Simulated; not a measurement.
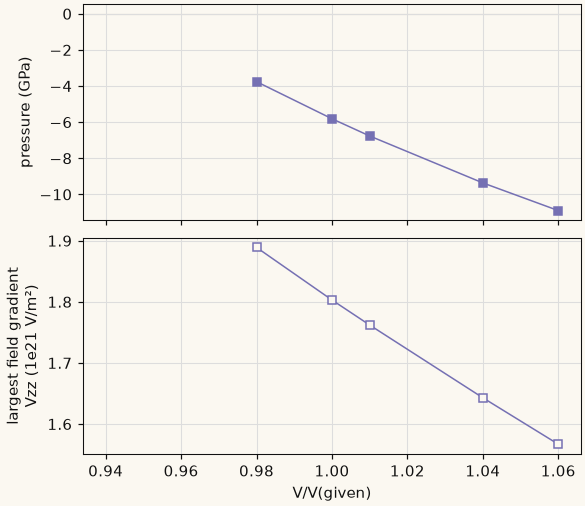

The figure shows the pressure and largest field gradient Vzz against V/V(given) for Ti, space group P6_3/mmc (No. 194).

Cell as given: a = 2.950 Å, b = 2.950 Å, c = 4.686 Å, α = 90.00°, β = 90.00°, γ = 120.00°; 2 atoms.

Calculation: periodic Kohn-Sham DFT of a crystal at fixed atoms, scaled to the stated factor times the given cell; pressure positive in compression. Level: PBEsol.

method all-electron PAW; relativity scalar; k mesh 13×13×7; occupations Fermi–Dirac; smearing width 0.08 eV; nucleus Gaussian.

V(given) is 17.66 Å³/atom.

The points at V/V(given) 0.9400 and 0.9405 are left out of the plot. What values does the calculation give there?

```json
{"V/V(given)": "0.9400", "pressure (GPa)": "1.0", "largest field gradient Vzz (1e21 V/m²)": "2.069"}
{"V/V(given)": "0.9405", "pressure (GPa)": "0.9", "largest field gradient Vzz (1e21 V/m²)": "2.066"}
```

Limits of the calculation: no gap: field gradients move with the k mesh; the atomic fractions, and in a volume scan the shape, are frozen while scaling, which makes layered, chain and framework solids too stiff.

Run times: 7 timed runs behind this (inputs of 2 atoms) took 4 to 8.7 s of wall time each (median 4.6 s), on one thread of Intel Xeon 6975P-C (Granite Rapids). Launch command: `dft run input.yaml --threads 1 --pin off --max-ram 3072MiB --backend cpu --events-out ev --progress --plain --runs-dir out`. The hosts were shared with other jobs. The program was a development build.
